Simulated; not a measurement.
## Two runs on ZnSe

System: ZnSe (4 atoms in the cell).
Method of the first run: DFT, PBE, dispersion d4, plane waves, PAW, no spin polarisation.

The structure derives from an entry of the Crystallography Open Database. Text and figures count atoms from 1; the logs count them from 0 in places.

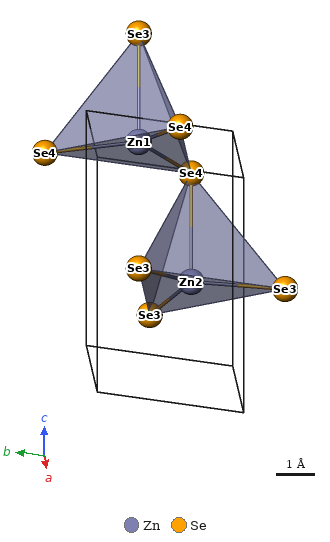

**Figure 1.** The structure (polyhedral view of the cell of the calculation, seen at an oblique angle; polyhedra are completed across the faces of the cell; atoms are numbered from 1 in the order of the input).

### Input, the first run
```yaml
crystal:
  lattice:
    - [4.2934244828, 0.0, 0.0]
    - [-2.1467122414, 3.7182146714, 0.0]
    - [0.0, 0.0, 6.4565375]
  atoms:
    - { symbol: Zn, position: [0.3333333333, 0.6666666667, -0.0382848392] }
    - { symbol: Zn, position: [0.6666666667, 0.3333333333, 0.4617151608] }
    - { symbol: Se, position: [0.3333333333, 0.6666666667, 0.4232848392] }
    - { symbol: Se, position: [0.6666666667, 0.3333333333, 0.9232848392] }
kpoints:
  mp_grid: { grid: [9, 9, 4] }
hamiltonian:
  xc: pbe
  dispersion: d4
scf:
  occupations: { method: gaussian, width: 0.02 }
output:
  forces: true
  eigenvalues: true
  stress: true
accuracy: medium
```

Launched with:
```bash
dft run input.yaml --threads 1 --pin off --max-ram 1331MiB --backend cpu --events-out ev --progress --plain --runs-dir out
```

Hardware: 1 thread of an x86-64 CPU, shared host.

### Output, shortened to warnings, some set-up lines, iterations and results (the first run)
```
Basis set: ecut = 420 eV, 1983 PW (Γ), exchange–correlation on 60×60×90 points (8 copies of the dense FFT grid, shifted against one another)
Symmetry: 12 space group operations
k-points: 36 of 324 (time reversal used)
Initial density: superposition of atomic densities (neutral atoms: chi_scale 0, normalization atom), corrected by the library's trained network
[...]
SCF iter   1: F=—  HF=-17579.484726 eV  |F-HF|=—  |Δ(HF+E_count)|=         —  Δρ=1.07e-3  dr2=1.35e-3  ethr=1.77e-3  ⟨swp⟩=6.4  Hψ=5359  notcnv=0
SCF iter   2: F=—  HF=-17579.484979 eV  |F-HF|=—  |Δ(HF+E_count)|=   2.54e-4  Δρ=6.18e-4  dr2=5.36e-4  ethr=2.41e-6  ⟨swp⟩=2.0  Hψ=1905  notcnv=0  defer=38
SCF iter   3: F=—  HF=-17579.485415 eV  |F-HF|=—  |Δ(HF+E_count)|=   4.35e-4  Δρ=2.89e-4  dr2=6.39e-5  ethr=9.56e-7  ⟨swp⟩=2.0  Hψ=1962  notcnv=0  defer=17
SCF iter   4: F=—  HF=-17579.485403 eV  |F-HF|=—  |Δ(HF+E_count)|=   1.14e-5  Δρ=1.28e-4  dr2=2.86e-5  ethr=1.14e-7  ⟨swp⟩=2.0  Hψ=1696  notcnv=0  defer=17
SCF iter   5: F=—  HF=-17579.485425 eV  |F-HF|=—  |Δ(HF+E_count)|=   2.21e-5  Δρ=5.90e-5  dr2=7.11e-6  ethr=5.11e-8  ⟨swp⟩=2.0  Hψ=1743  notcnv=0  defer=17
SCF iter   6: F=—  HF=-17579.485433 eV  |F-HF|=—  |Δ(HF+E_count)|=   7.29e-6  Δρ=2.00e-5  dr2=6.35e-7  ethr=1.27e-8  ⟨swp⟩=2.0  Hψ=1811  notcnv=0  defer=17
SCF iter   7: F=—  HF=-17579.485434 eV  |F-HF|=—  |Δ(HF+E_count)|=   1.01e-6  Δρ=1.29e-5  dr2=2.51e-7  ethr=1.13e-9  ⟨swp⟩=2.0  Hψ=2171  notcnv=0  defer=17
SCF iter   8: F=-17579.485434 eV  HF=-17579.485434 eV  |F-HF|=1.68e-8  |Δ(HF+E_count)|=   3.23e-8  Δρ=2.17e-6  dr2=5.77e-9  ethr=1.79e-10  ⟨swp⟩=6.9  Hψ=4967  notcnv=0
SCF 1 converged in 8 iterations: F = -17579.485434 eV  dr2 = 5.77e-9
SCF converged after 8 iterations
Free energy (F): -17579.485434 eV
Harris-Foulkes:  -17579.485434 eV  (|F-HF|=1.68e-8)
Internal energy: -17579.485434 eV  (E = F + TS)
E sigma→0 (E₀):  -17579.485434 eV
Fermi energy:    5.767665 eV
--- Per-component energies (eV) ---
  E_band       = -834.957500
  E_kinetic    = 495.047912
  E_local      = -9158.194147  (includes V_loc(G=0)·N_el)
  E_nonlocal   = 39.435164
  E_hartree    = 4223.442235
  E_xc         = -479.477704
  E_vxc        = -295.830030  (∫ρ·V_xc dr)
  E_paw        = -7482.022437  (= ΣΔE_a)
  E_vpaw       = -362.300439  (= ΣTr[D̂ρ^β])
  E_aug_tail   = -0.001913  (compensation charges beyond the density's cutoff)
  E_ewald      = -5216.609940
  E_disp       = -1.104604  (pairwise vdW)
  E_smearing   = -0.000000  (= −TS)
  E_closure    = -0.000000  (closes the sum)
  Σ components = -17579.485434   (vs F -17579.485434, Δ=0.00e0)
--- Forces (eV/Å), atoms counted from 1 ---
  atom   1  Zn     0.00000000    -0.00000000     0.47260627
  atom   2  Zn    -0.00000000     0.00000000     0.47260627
  atom   3  Se     0.00000000    -0.00000000    -0.47260881
  atom   4  Se    -0.00000000     0.00000000    -0.47260881
  max |Σ_I F_I| component: 5.08e-6 eV/Å
--- Stress (GPa, compression-positive) ---
       -6.293299       0.000000       0.000000
        0.000000      -6.293299       0.000000
        0.000000      -0.000000      -3.845195
  P = ⅓ Tr σ = -5.4773 GPa (-54.773 kbar)
```

The input of the second run differs as follows (lines with − go, lines with + come):
```diff
+basis:
+  ecutwfc: 420
-  dispersion: d4
-accuracy: medium
```

How does the second run compare with the first run?

The total energies belong to different models, so their difference says nothing on which is more stable or more accurate. The pressure goes from −5.48 to −3.61 GPa. The number of SCF iterations is the same.

### Output, shortened to warnings, some set-up lines, iterations and results (the second run)
```
Basis set: ecut = 420 eV, 1983 PW (Γ), exchange–correlation on 60×60×90 points (8 copies of the dense FFT grid, shifted against one another)
Symmetry: 12 space group operations
k-points: 36 of 324 (time reversal used)
Initial density: superposition of atomic densities (neutral atoms: chi_scale 0, normalization atom), corrected by the library's trained network
[...]
SCF iter   1: F=—  HF=-17578.380122 eV  |F-HF|=—  |Δ(HF+E_count)|=         —  Δρ=1.07e-3  dr2=1.35e-3  ethr=1.77e-3  ⟨swp⟩=6.4  Hψ=5359  notcnv=0
SCF iter   2: F=—  HF=-17578.380375 eV  |F-HF|=—  |Δ(HF+E_count)|=   2.54e-4  Δρ=6.18e-4  dr2=5.36e-4  ethr=2.41e-6  ⟨swp⟩=2.0  Hψ=1905  notcnv=0  defer=38
SCF iter   3: F=—  HF=-17578.380811 eV  |F-HF|=—  |Δ(HF+E_count)|=   4.35e-4  Δρ=2.89e-4  dr2=6.39e-5  ethr=9.56e-7  ⟨swp⟩=2.0  Hψ=1962  notcnv=0  defer=17
SCF iter   4: F=—  HF=-17578.380799 eV  |F-HF|=—  |Δ(HF+E_count)|=   1.14e-5  Δρ=1.28e-4  dr2=2.86e-5  ethr=1.14e-7  ⟨swp⟩=2.0  Hψ=1696  notcnv=0  defer=17
SCF iter   5: F=—  HF=-17578.380821 eV  |F-HF|=—  |Δ(HF+E_count)|=   2.21e-5  Δρ=5.90e-5  dr2=7.11e-6  ethr=5.11e-8  ⟨swp⟩=2.0  Hψ=1743  notcnv=0  defer=17
SCF iter   6: F=—  HF=-17578.380829 eV  |F-HF|=—  |Δ(HF+E_count)|=   7.29e-6  Δρ=2.00e-5  dr2=6.35e-7  ethr=1.27e-8  ⟨swp⟩=2.0  Hψ=1811  notcnv=0  defer=17
SCF iter   7: F=—  HF=-17578.380830 eV  |F-HF|=—  |Δ(HF+E_count)|=   1.01e-6  Δρ=1.29e-5  dr2=2.51e-7  ethr=1.13e-9  ⟨swp⟩=2.0  Hψ=2171  notcnv=0  defer=17
SCF iter   8: F=-17578.380830 eV  HF=-17578.380830 eV  |F-HF|=1.68e-8  |Δ(HF+E_count)|=   3.23e-8  Δρ=2.17e-6  dr2=5.77e-9  ethr=1.79e-10  ⟨swp⟩=6.9  Hψ=4967  notcnv=0
SCF 1 converged in 8 iterations: F = -17578.380830 eV  dr2 = 5.77e-9
SCF converged after 8 iterations
Free energy (F): -17578.380830 eV
Harris-Foulkes:  -17578.380830 eV  (|F-HF|=1.68e-8)
Internal energy: -17578.380830 eV  (E = F + TS)
E sigma→0 (E₀):  -17578.380830 eV
Fermi energy:    5.767665 eV
--- Per-component energies (eV) ---
  E_band       = -834.957500
  E_kinetic    = 495.047912
  E_local      = -9158.194147  (includes V_loc(G=0)·N_el)
  E_nonlocal   = 39.435164
  E_hartree    = 4223.442235
  E_xc         = -479.477704
  E_vxc        = -295.830030  (∫ρ·V_xc dr)
  E_paw        = -7482.022437  (= ΣΔE_a)
  E_vpaw       = -362.300439  (= ΣTr[D̂ρ^β])
  E_aug_tail   = -0.001913  (compensation charges beyond the density's cutoff)
  E_ewald      = -5216.609940
  E_smearing   = -0.000000  (= −TS)
  E_closure    = -0.000000  (closes the sum)
  Σ components = -17578.380830   (vs F -17578.380830, Δ=0.00e0)
--- Forces (eV/Å), atoms counted from 1 ---
  atom   1  Zn     0.00000000    -0.00000000     0.47362855
  atom   2  Zn     0.00000000     0.00000000     0.47362855
  atom   3  Se    -0.00000000    -0.00000000    -0.47363109
  atom   4  Se    -0.00000000     0.00000000    -0.47363109
  max |Σ_I F_I| component: 5.08e-6 eV/Å
--- Stress (GPa, compression-positive) ---
       -4.392455      -0.000000       0.000000
       -0.000000      -4.392455      -0.000000
       -0.000000       0.000000      -2.051405
  P = ⅓ Tr σ = -3.6121 GPa (-36.121 kbar)
```

### The two runs side by side

```tsv
quantity	the first run	the second run
outcome	converged	converged
free energy per atom (eV)	−4394.8714	−4394.5952
gap on the mesh (eV)	0.30	0.30
pressure (GPa)	−5.48	−3.61
largest force (eV/Å)	0.473	0.474
SCF iterations	8	8
irreducible k-points	36	36
plane waves at Γ	1983	1983
wall time (shared host)	21 s	20 s
```

For the first run: The cell is under a tension of 5.5 GPa at this level, so it is not at its volume of zero pressure.
